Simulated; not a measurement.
# Cu: a changed input and its effect

System: Cu (2 atoms in the cell).
Method of run A: Kohn-Sham DFT of a periodic cell, PBE, built-in PAW, no spin polarisation.

The structure derives from a Materials Project entry. Text and figures count atoms from 1; the logs count them from 0 in places.

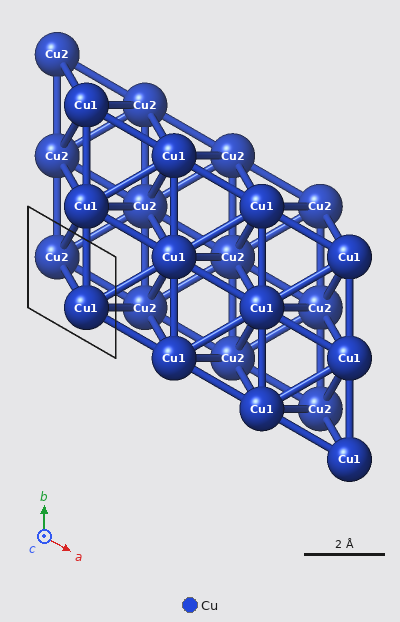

Fig. 1: The input geometry (ball-and-stick view of the cell of the calculation, repeated 4 × 3 × 1, along the c axis; atoms are numbered from 1 in the order of the input). Near neighbours in the crystal (not all of them lie inside the picture): Cu has 12 Cu at 2.52 to 2.53 Å.

Input, run A:
```yaml
crystal:
  lattice:
    - [2.5340966698, 0.0, 0.0]
    - [-1.2670483349, 2.1945920917, 0.0]
    - [0.0, 0.0, 4.112571]
  atoms:
    - { symbol: Cu, position: [0.6666666667, 0.3333333333, 0.75] }
    - { symbol: Cu, position: [0.3333333333, 0.6666666667, 0.25] }
hamiltonian:
  xc: pbe
  pseudopotentials: { kind: paw }
kpoints:
  mp_grid: { grid: [12, 12, 7] }
scf:
  occupations: { method: fermi_dirac, width: 0.05 }
output:
  forces: true
  stress: true
  eigenvalues: true
```

Launched with:
```bash
dft run input.yaml --threads 2 --pin off --max-ram 5120MiB --backend cpu --events-out ev --progress --plain --runs-dir out
```

Hardware: 2 threads of AMD EPYC (Zen 3), 192 GiB of memory available, shared host.

Output, shortened to warnings, some set-up lines, iterations and results (run A):
```
Basis set: ecut = 420 eV, 451 PW (Γ), exchange–correlation on 36×36×60 points (8 copies of the dense FFT grid, shifted against one another)
Symmetry: 24 space group operations
k-points: 76 of 1008
Initial density: superposition of atomic densities (neutral atoms: chi_scale 0, normalization atom), corrected by the library's trained network
[...]
SCF iter   1: F=—  HF=-13250.296122 eV  |F-HF|=—  |Δ(HF+E_count)|=         —  Δρ=1.62e-3  dr2=2.15e-4  ethr=1.77e-3  ⟨swp⟩=5.4  Hψ=6593  notcnv=0
SCF iter   2: F=—  HF=-13250.296513 eV  |F-HF|=—  |Δ(HF+E_count)|=   3.91e-4  Δρ=1.03e-3  dr2=1.01e-4  ethr=5.66e-7  ⟨swp⟩=2.5  Hψ=4060  notcnv=0
SCF iter   3: F=—  HF=-13250.296582 eV  |F-HF|=—  |Δ(HF+E_count)|=   6.93e-5  Δρ=3.68e-4  dr2=1.57e-5  ethr=2.67e-7  ⟨swp⟩=2.0  Hψ=2580  notcnv=0
SCF iter   4: F=—  HF=-13250.296567 eV  |F-HF|=—  |Δ(HF+E_count)|=   1.56e-5  Δρ=4.19e-5  dr2=1.94e-7  ethr=4.14e-8  ⟨swp⟩=2.2  Hψ=2714  notcnv=0
SCF iter   5: F=-13250.296567 eV  HF=-13250.296567 eV  |F-HF|=6.25e-9  |Δ(HF+E_count)|=   2.06e-9  Δρ=9.33e-6  dr2=4.61e-9  ethr=5.10e-10  ⟨swp⟩=2.0  Hψ=2618  notcnv=0
SCF iter   6: F=-13250.296567 eV  HF=-13250.296567 eV  |F-HF|=3.26e-9  |Δ(HF+E_count)|=   1.14e-8  Δρ=2.20e-6  dr2=3.57e-10  ethr=1.21e-11  ⟨swp⟩=2.4  Hψ=5758  notcnv=0
SCF 1 converged in 6 iterations: F = -13250.296567 eV  dr2 = 3.57e-10
SCF converged after 6 iterations
Free energy (F): -13250.296567 eV
Harris-Foulkes:  -13250.296567 eV  (|F-HF|=3.26e-9)
Internal energy: -13250.288562 eV  (E = F + TS)
E sigma→0 (E₀):  -13250.292564 eV
Entropy (-TS):   -0.008004 eV (-4.002 meV/atom)
Fermi energy:    17.438410 eV
--- Per-component energies (eV) ---
  E_band       = -694.949774
  E_kinetic    = 600.809986
  E_local      = -7982.454294  (includes V_loc(G=0)·N_el)
  E_nonlocal   = 778.935202
  E_hartree    = 3520.902317
  E_xc         = -179.767085
  E_vxc        = -232.035994  (∫ρ·V_xc dr)
  E_paw        = -3324.877961  (= ΣΔE_a)
  E_vpaw       = -902.008200  (= ΣTr[D̂ρ^β])
  E_aug_tail   = 0.000564  (compensation charges beyond the density's cutoff)
  E_ewald      = -6663.837290
  E_smearing   = -0.008004  (= −TS)
  E_closure    = -0.000000  (closes the sum)
  Σ components = -13250.296567   (vs F -13250.296567, Δ=0.00e0)
--- Forces (eV/Å), atoms counted from 1 ---
  atom   1  Cu     0.00000000    -0.00000000     0.00000000
  atom   2  Cu    -0.00000000     0.00000000    -0.00000000
  max |Σ_I F_I| component: 0.00e0 eV/Å
--- Stress (GPa, compression-positive) ---
        7.189979      -0.000000       0.000000
        0.000000       7.189979       0.000000
        0.000000       0.000000       7.641231
  P = ⅓ Tr σ = 7.3404 GPa (73.404 kbar)
```

The input of run B differs as follows (lines with − go, lines with + come):
```diff
-    - { symbol: Cu, position: [0.6666666667, 0.3333333333, 0.75] }
-    - { symbol: Cu, position: [0.3333333333, 0.6666666667, 0.25] }
+    - { symbol: Cu, position: [0.669715, 0.350339, 0.743926] }
+    - { symbol: Cu, position: [0.354591, 0.666897, 0.248665] }
```

How does run B compare with run A?

With the same functional and potentials, run B lies 3.2 meV per atom higher. The largest force goes from 0.000 to 0.212 eV/Å. The number of SCF iterations is the same. The irreducible k-points go from 76 to 506.

Output, shortened to warnings, some set-up lines, iterations and results (run B):
```
Basis set: ecut = 420 eV, 451 PW (Γ), exchange–correlation on 36×36×60 points (8 copies of the dense FFT grid, shifted against one another)
Symmetry: 2 space group operations
k-points: 506 of 1008
Initial density: superposition of atomic densities (neutral atoms: chi_scale 0, normalization atom), corrected by the library's trained network
[...]
SCF iter   1: F=—  HF=-13250.289767 eV  |F-HF|=—  |Δ(HF+E_count)|=         —  Δρ=1.61e-3  dr2=2.12e-4  ethr=1.77e-3  ⟨swp⟩=5.5  Hψ=43759  notcnv=0
SCF iter   2: F=—  HF=-13250.290163 eV  |F-HF|=—  |Δ(HF+E_count)|=   3.96e-4  Δρ=1.02e-3  dr2=1.01e-4  ethr=5.58e-7  ⟨swp⟩=2.5  Hψ=27028  notcnv=0
SCF iter   3: F=—  HF=-13250.290231 eV  |F-HF|=—  |Δ(HF+E_count)|=   6.76e-5  Δρ=3.86e-4  dr2=1.78e-5  ethr=2.65e-7  ⟨swp⟩=2.0  Hψ=17184  notcnv=0
SCF iter   4: F=—  HF=-13250.290220 eV  |F-HF|=—  |Δ(HF+E_count)|=   1.09e-5  Δρ=4.33e-5  dr2=2.09e-7  ethr=4.70e-8  ⟨swp⟩=2.1  Hψ=17155  notcnv=0
SCF iter   5: F=-13250.290220 eV  HF=-13250.290220 eV  |F-HF|=4.16e-9  |Δ(HF+E_count)|=   8.01e-9  Δρ=1.14e-5  dr2=2.05e-8  ethr=5.51e-10  ⟨swp⟩=2.0  Hψ=17201  notcnv=0
SCF iter   6: F=-13250.290220 eV  HF=-13250.290220 eV  |F-HF|=1.44e-8  |Δ(HF+E_count)|=   1.24e-8  Δρ=4.81e-6  dr2=1.63e-8  ethr=5.40e-11  ⟨swp⟩=2.8  Hψ=42415  notcnv=0
SCF 1 converged in 6 iterations: F = -13250.290220 eV  dr2 = 1.63e-8
SCF converged after 6 iterations
Free energy (F): -13250.290220 eV
Harris-Foulkes:  -13250.290220 eV  (|F-HF|=1.44e-8)
Internal energy: -13250.282315 eV  (E = F + TS)
E sigma→0 (E₀):  -13250.286267 eV
Entropy (-TS):   -0.007905 eV (-3.952 meV/atom)
Fermi energy:    17.439057 eV
--- Per-component energies (eV) ---
  E_band       = -695.010569
  E_kinetic    = 600.823298
  E_local      = -7984.212065  (includes V_loc(G=0)·N_el)
  E_nonlocal   = 778.933993
  E_hartree    = 3521.741684
  E_xc         = -179.772626
  E_vxc        = -232.043554  (∫ρ·V_xc dr)
  E_paw        = -3324.872524  (= ΣΔE_a)
  E_vpaw       = -901.996440  (= ΣTr[D̂ρ^β])
  E_aug_tail   = 0.000547  (compensation charges beyond the density's cutoff)
  E_ewald      = -6662.924621
  E_smearing   = -0.007905  (= −TS)
  E_closure    = -0.000000  (closes the sum)
  Σ components = -13250.290220   (vs F -13250.290220, Δ=0.00e0)
--- Forces (eV/Å), atoms counted from 1 ---
  atom   1  Cu     0.11175294    -0.06181983     0.16913786
  atom   2  Cu    -0.11175294     0.06181983    -0.16913786
  max |Σ_I F_I| component: 0.00e0 eV/Å
--- Stress (GPa, compression-positive) ---
        7.694523      -0.933939       0.111248
       -0.933939       6.681120      -0.062025
        0.111248      -0.062025       7.996501
  P = ⅓ Tr σ = 7.4574 GPa (74.574 kbar)
```

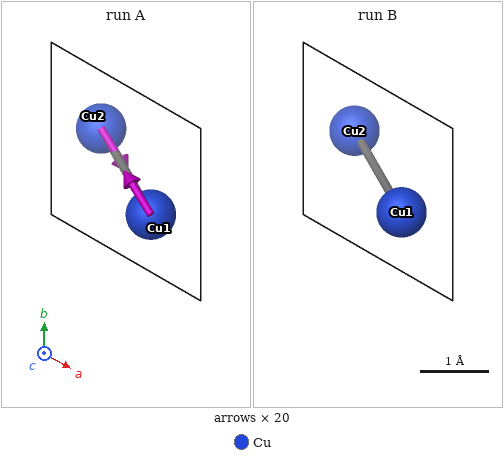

Fig. 2: The two input geometries at one scale (ball-and-stick view of the cell of the calculation, along the c axis). The pink arrows on the first give the shifts of the atoms relative to the cell, with their mean removed, magnified 20 times. The largest moves, 0.040 Å, are those of Cu1 and Cu2. (The mean shift of all atoms is removed.) The cell doesn't change. Among the contacts that change: Cu1–Cu2 2.524 → 2.464 Å.

The two runs side by side:

```csv
quantity,run A,run B
outcome,converged,converged
free energy per atom (eV),−6625.1483,−6625.1451
"energy per atom, smearing taken to zero (eV)",−6625.1463,−6625.1431
gap on the mesh (eV),0.00,0.00
pressure (GPa),7.34,7.46
largest force (eV/Å),0.000,0.212
SCF iterations,6,6
irreducible k-points,76,506
plane waves at Γ,451,451
wall time (shared host),1.1 s,5.4 s
```

For run A: The cell is under a pressure of 7.3 GPa at this level, so it is not at its volume of zero pressure. For run B: The cell is under a pressure of 7.5 GPa at this level, so it is not at its volume of zero pressure.
